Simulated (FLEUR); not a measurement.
**CdTe: 5 runs along one coordinate**

System: CdTe (F-43m, 2 atoms in the cell).
Method: Kohn-Sham DFT of a periodic cell, PZ, all-electron, no spin polarisation (FLEUR MaX-R8.1 (later development tree)).

The 5 runs differ only in the geometry, by an even scaling of the cell at fixed fractional positions. The structure derives from an entry of the Crystallography Open Database.

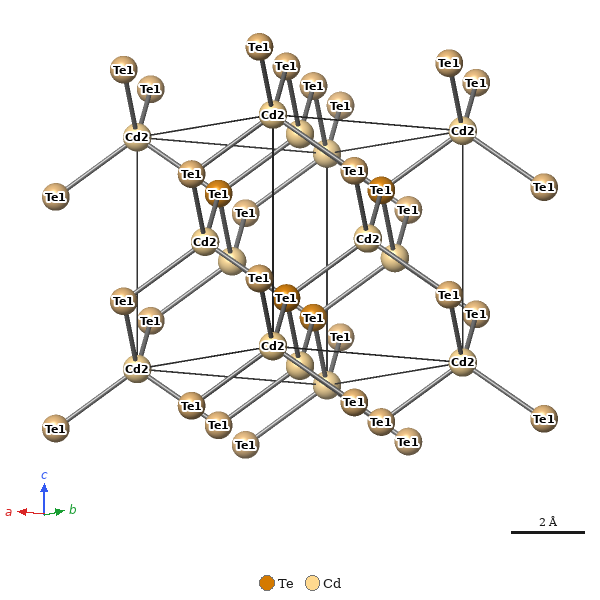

Figure 1. The structure of run 3 (ball-and-stick view of the cell 4 times as large as that of the calculation, set on its symmetry axes, seen at an oblique angle; neighbours outside the cell are drawn fainter; atoms are numbered from 1 in the order of the input).

## Input of run 3
```
<?xml version="1.0" encoding="UTF-8" standalone="no"?>
<fleurInput fleurInputVersion="0.39">
   <comment>
      CdTe                                                                                                
   </comment>
   <calculationSetup>
      <cutoffs Kmax="3.8" Gmax="11.8" GmaxXC="11.8" numbands="0"/>
      <scfLoop itmax="60" minDistance="0.00001" maxIterBroyd="15" imix="Anderson" alpha="0.05" precondParam="0.0" spinf="2.0" sdNocoIR="T"/>
      <coreElectrons ctail="T" frcor="F" kcrel="0" coretail_lmax="0"/>
      <xcFunctional name="pz" relativisticCorrections="F"/>
      <magnetism jspins="1"/>
      <soc l_soc="F" theta="0.0" phi="0.0" spav="F"/>
      <expertModes spex="0" secvar="F"/>
      <geometryOptimization l_f="F" forcealpha="1.0" forcemix="BFGS" epsdisp="0.00001" epsforce="0.00001"/>
      <ldaU l_linMix="F" mixParam="0.05" spinf="1.0"/>
   </calculationSetup>
   <cell>
      <bzIntegration valenceElectrons="42.0" mode="hist" fermiSmearingEnergy="0.00183747">
         <kPointListSelection listName="default-1"/>
         <!-- k-points included here -->
         <xi:include xmlns:xi="http://www.w3.org/2001/XInclude" href="kpts.xml"> </xi:include>
      </bzIntegration>
      <!-- symmetry operations included here -->
      <xi:include xmlns:xi="http://www.w3.org/2001/XInclude" href="sym.xml"> </xi:include>
      <bulkLattice scale="1.0000000000">
         <bravaisMatrix>
            <row-1>    0.0000000000000000     6.0565722293429998     6.0565722293429998</row-1>
            <row-2>    6.0565722293429998     0.0000000000000000     6.0565722293429998</row-2>
            <row-3>    6.0565722293429998     6.0565722293429998     0.0000000000000000</row-3>
         </bravaisMatrix>
      </bulkLattice>
   </cell>
   <atomSpecies>
      <species name="Tellurium (Te)" element="Te" atomicNumber="52">
         <mtSphere radius="2.23" gridPoints="761" logIncrement="0.017"/>
         <atomicCutoffs lmax="9" lnonsphr="7"/>
         <electronConfig flipSpins="F">
            <coreConfig>(1s1/2) (2s1/2) (2p1/2) (2p3/2) (3s1/2) (3p1/2) (3p3/2) (4s1/2) (3d3/2) (3d5/2)</coreConfig>
            <valenceConfig>(4p1/2) (4p3/2) (5s1/2) (4d3/2) (4d5/2) (5p1/2) (5p3/2)</valenceConfig>
            <stateOccupation state="(5p1/2)" spinUp="0.666667" spinDown="0.666667"/>
            <stateOccupation state="(5p3/2)" spinUp="1.333333" spinDown="1.333333"/>
         </electronConfig>
         <energyParameters s="5" p="5" d="5" f="4"/>
         <lo type="SCLO" l="1" n="4" eDeriv="0"/>
         <lo type="SCLO" l="1" n="4" eDeriv="1"/>
         <lo type="SCLO" l="2" n="4" eDeriv="0"/>
         <lo type="SCLO" l="2" n="4" eDeriv="1"/>
         <lo type="SCLO" l="0" n="5" eDeriv="2"/>
         <lo type="SCLO" l="3" n="4" eDeriv="2"/>
      </species>
      <species name="Cadmium (Cd)" element="Cd" atomicNumber="48">
         <mtSphere radius="2.48" gridPoints="847" logIncrement="0.015"/>
         <atomicCutoffs lmax="10" lnonsphr="8"/>
         <electronConfig flipSpins="F">
            <coreConfig>(1s1/2) (2s1/2) (2p1/2) (2p3/2) (3s1/2) (3p1/2) (3p3/2) (3d3/2) (3d5/2)</coreConfig>
            <valenceConfig>(4s1/2) (4p1/2) (4p3/2) (5s1/2) (4d3/2) (4d5/2)</valenceConfig>
         </electronConfig>
         <energyParameters s="5" p="5" d="4" f="4"/>
         <lo type="SCLO" l="0" n="4" eDeriv="0"/>
         <lo type="SCLO" l="1" n="4" eDeriv="0"/>
         <lo type="SCLO" l="1" n="4" eDeriv="1"/>
         <lo type="SCLO" l="2" n="4" eDeriv="2"/>
         <lo type="SCLO" l="3" n="4" eDeriv="2"/>
      </species>
   </atomSpecies>
   <atomGroups>
      <atomGroup species="Tellurium (Te)">
         <relPos label="                   1">-1.000/4.000 -1.000/4.000 -1.000/4.000</relPos>
         <force calculate="T" relaxXYZ="TTT"/>
      </atomGroup>
      <atomGroup species="Cadmium (Cd)">
         <relPos label="                   2">.0000000000 .0000000000 .0000000000</relPos>
         <force calculate="T" relaxXYZ="TTT"/>
      </atomGroup>
   </atomGroups>
   <output dos="F" band="F" slice="F">
      <checks vchk="F" cdinf="F"/>
      <bandDOS minEnergy="-.5*Htr" maxEnergy="0.5*Htr" sigma="0.015" storeEVData="T"/>
      <vacuumDOS vacdos="F" integ="F" star="F" nstars="0" locx1="0.0" locy1="0.0" locx2="0.0" locy2="0.0" nstm="0" tworkf="0.0"/>
      <unfoldingBand unfoldBand="F" supercellX="1" supercellY="1" supercellZ="1"/>
      <plotting iplot="0" polar="F">
         <plot TwoD="T" vec1="  1.0  0.0  0.0" vec2="  0.0  1.0  0.0" vec3="  0.0  0.0  1.0" zero="  0.0  0.0  0.0" file="plot"/>
      </plotting>
      <chargeDensitySlicing numkpt="0" minEigenval="0.0" maxEigenval="0.0" nnne="0" pallst="F"/>
      <specialOutput eonly="F"/>
      <moessbauerParams electricFieldGradient="T" isomerShift="T" coreHyperfine="T" valenceHyperfine="T"/>
      <magneticCircularDichroism mcd="F" energyLo="-10.0" energyUp="0.0"/>
   </output>
  <!-- We include the file relax.xml here to enable relaxations (see documentation) -->
  <xi:include xmlns:xi="http://www.w3.org/2001/XInclude" href="relax.xml"> <xi:fallback/> </xi:include>
</fleurInput>
```

Command:
```bash
inpgen -f crystal.txt -profile fastHighL; fleur_MPI
```

Lattice vectors (Å) and fractional positions of run 3:
```
   0.000000    3.205000    3.205000
   3.205000    0.000000    3.205000
   3.205000    3.205000    0.000000
Te  0.750000  0.750000  0.750000
Cd  0.000000  0.000000  0.000000
```

Run 4 has the same physical settings and fractional positions; its lattice vectors (Å) are:
```
   0.000000    3.247176    3.247176
   3.247176    0.000000    3.247176
   3.247176    3.247176    0.000000
```

## Results, with one run withheld

```tsv
run	volume per atom (Å³)	free energy per atom, from the lowest run given (meV)	gap on the mesh (eV)
1	30.947	18.12	0.80
2	31.605	8.09	0.73
3	32.922	0.00	0.61
4	34.239	?	?
5	34.897	16.10	0.43
```

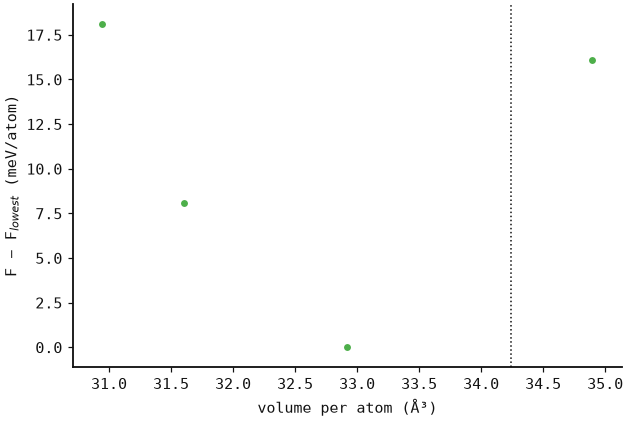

Figure 2. Free energy per atom of the runs given; the dotted line marks run 4.

Estimate the energy of run 4 from the others.

A quadratic polynomial in V^(−2/3) (the Birch–Murnaghan form), fitted to the 4 runs given, misses them by at most 0.29 meV per atom. With x = V^(−2/3) − 0.09812 Å⁻², it reads F = 0.71197 + 1561.2 x + 1.1145e+06 x² (meV per atom). At run 4 it gives 7.59 meV per atom, and the run itself gives 7.25. The fit has its minimum at 32.887 Å³ per atom, where V d²F/dV² gives 45.8 GPa: the bulk modulus at this level, since symmetry fixes the shape and the positions. The gap on the mesh goes, without turning, from 0.80 eV in run 1 to 0.43 eV in run 5; run 4 has 0.49 eV. These are gaps of this functional on this mesh, which can miss the band edges; they aren't the measured gap.

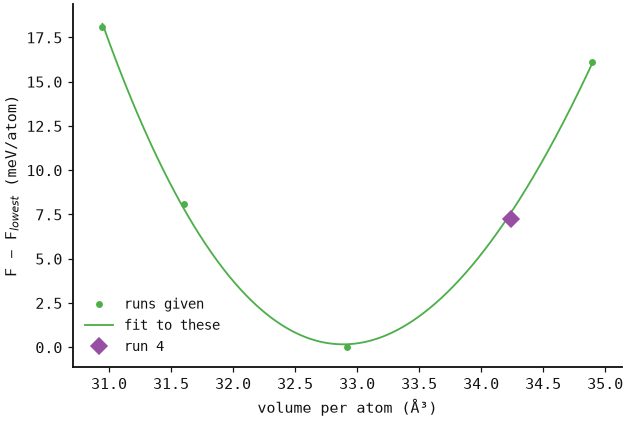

Figure 3. The fit and the withheld run.

## Output (run 4)
```
Welcome to FLEUR        (www.flapw.de)
      MaX-Release 8.1          (www.max-centre.eu)

 ========== k-point set info ==========
 Selected k-point list: default-1
 k-point list type: mesh
 7 x 7 x 7
 Number of k points: 20

 ------------Calculation Setup---------------------------
 Number of MPI-tasks      :            1
 Number of PE/node        :            1
 Number of OMP-threads    :            1
 Most efficient MPI parallelization for:
           1           2           4           5          10          20
 Additional eigenvalue parallelization possible
 Number of basis functions:          528
 Approximate size of matrices (H+S) per k-point:         0.008 GB
 --------------------------------------------------------

 Iteration:     1   Distance:       5.46095398 me/bohr^3

 Iteration:     2   Distance:       5.03132052 me/bohr^3

 Iteration:     3   Distance:       3.01558437 me/bohr^3

 Iteration:     4   Distance:       0.85644834 me/bohr^3

 Iteration:     5   Distance:       0.66115818 me/bohr^3

 Iteration:     6   Distance:       0.10538450 me/bohr^3

 Iteration:     7   Distance:       0.06804780 me/bohr^3

 Iteration:     8   Distance:       0.03399512 me/bohr^3

 Iteration:     9   Distance:       0.00423970 me/bohr^3

 Iteration:    10   Distance:       0.00365193 me/bohr^3

 Iteration:    11   Distance:       0.00040167 me/bohr^3

 Iteration:    12   Distance:       0.00010035 me/bohr^3

 Iteration:    13   Distance:       0.00006379 me/bohr^3

 Iteration:    14   Distance:       0.00000344 me/bohr^3

 ********************************************************************
 Run finished successfully
 Stop message:
   all done
 ********************************************************************
```

Run times: 5 timed runs behind this (PZ equation of state; inputs of 2 atoms) took 41 to 53 s of wall time each (median 47 s), on one thread of Arm Neoverse V1. The hosts were shared with other jobs.
